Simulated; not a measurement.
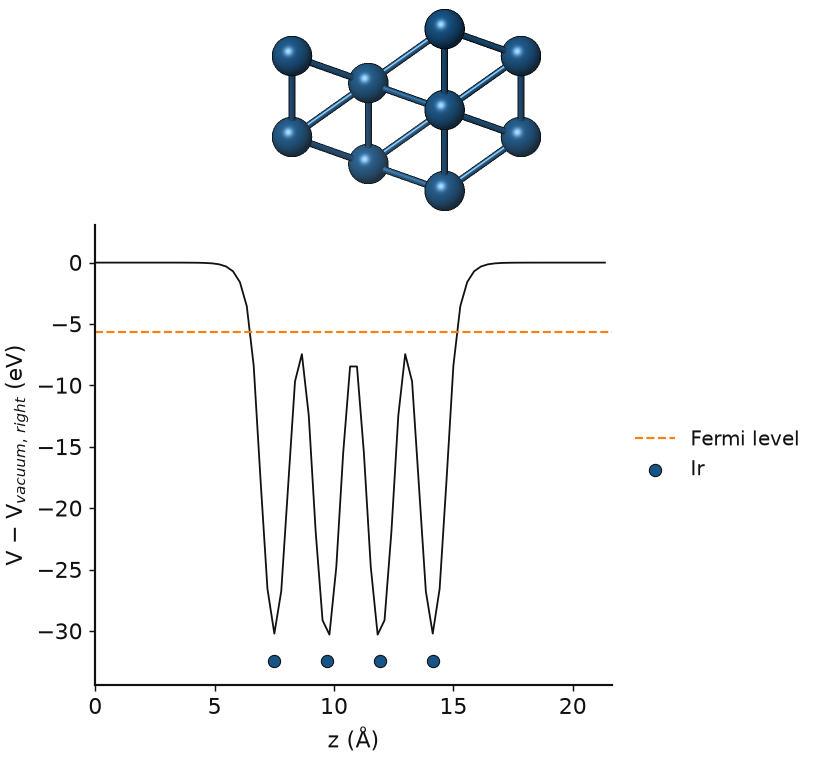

Plane-averaged electrostatic potential energy of an electron across the slab; circles at the bottom mark the heights of the atoms. The structure is drawn too.

The material is a (111) slab cut from Ir (Fm-3m), 4 atoms in the cell, repeats removed: 1.

DFT PBEsol, scalar-relativistic, plane waves, PAW, no spin polarisation, 15×15×1 k mesh, 420 eV cutoff, Gaussian smearing of 0.1 eV.

**Read off the work function of each face.**

The work function is 5.61 eV, the same on both faces. The two vacuum levels agree, so the slab has no net dipole along its normal.

**How thick are slab and vacuum?**

The outermost atoms are 6.6 Å apart, which leaves 15.0 Å of vacuum in a cell 21.6 Å high.

The atoms aren't at rest in this cell (largest force 0.5 eV/Å), so the relaxed material can differ. Spin-orbit coupling is left out, which matters for Ir.

A run of the PBEsol single point behind this (4 atoms in its input) took 24 s (wall time) on one thread of Arm Neoverse V1, with a peak memory of 0.39 GiB. The host was shared with other jobs. The program was a development build.
